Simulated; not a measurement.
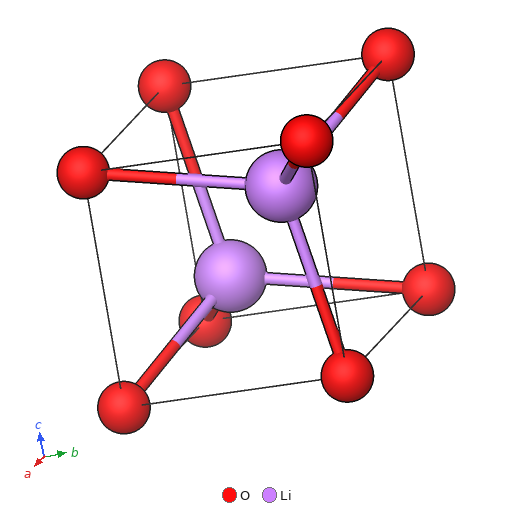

System: Li₂O, space group Fm-3m (No. 225). The picture shows the cell.

Input of the run:
```
crystal:
  lattice:
    - [0.0, 2.3268543819, 2.3268543819]
    - [2.3268543819, 0.0, 2.3268543819]
    - [2.3268543819, 2.3268543819, 0.0]
  atoms:
    - { symbol: O, position: [0.0, 0.0, 0.0] }
    - { symbol: Li, position: [0.25, 0.25, 0.25] }
    - { symbol: Li, position: [0.75, 0.75, 0.75] }
hamiltonian:
  xc: lda
  pseudopotentials: { kind: paw }
kpoints:
  mp_grid: { grid: [10, 10, 10] }
scf:
  occupations: { method: fixed }
output:
  eigenvalues: true
dielectric:
  method: response
```

Command:
```bash
dft run input.yaml --threads 2 --pin off --max-ram 5632MiB --backend cpu --events-out ev --progress --plain --runs-dir out
```

How it was computed, with an electronic-structure code: Born effective charges by linear response at the zone centre, in units of the proton charge, Cartesian axes of the given cell; plane-wave DFT, no spin polarisation. Level: LDA.

- k mesh: 10×10×10
- occupations: fixed
- potentials: built-in PAW
- wave cutoff: 420 eV
- density cutoff: 1680 eV
- program settings: xc grid level 2, xc grid task field_response

What does the calculation give for the mean Born effective charge of each atom? The cases: O; Li 1; Li 2.

The largest in size is that of O, −1.81 e, and the charges add up to 0.00 e. The charges are isotropic.

```json
{"atom": "O", "mean Born effective charge (e)": "-1.808"}
{"atom": "Li 1", "mean Born effective charge (e)": "0.904"}
{"atom": "Li 2", "mean Born effective charge (e)": "0.904"}
```

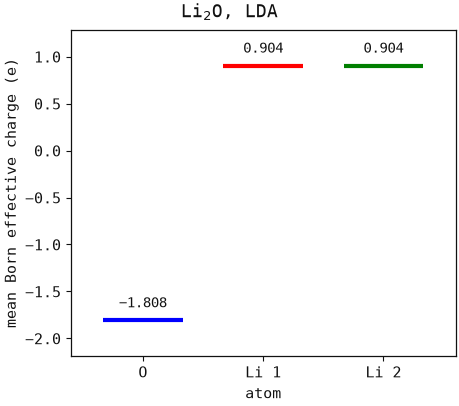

Timing: the run behind this (3 atoms in its input) took 2.5 s on 2 threads of Intel Xeon Platinum 8488C (Sapphire Rapids), with a peak memory of 0.4 GiB. The host was shared, so the time is rough. The program was a development build.
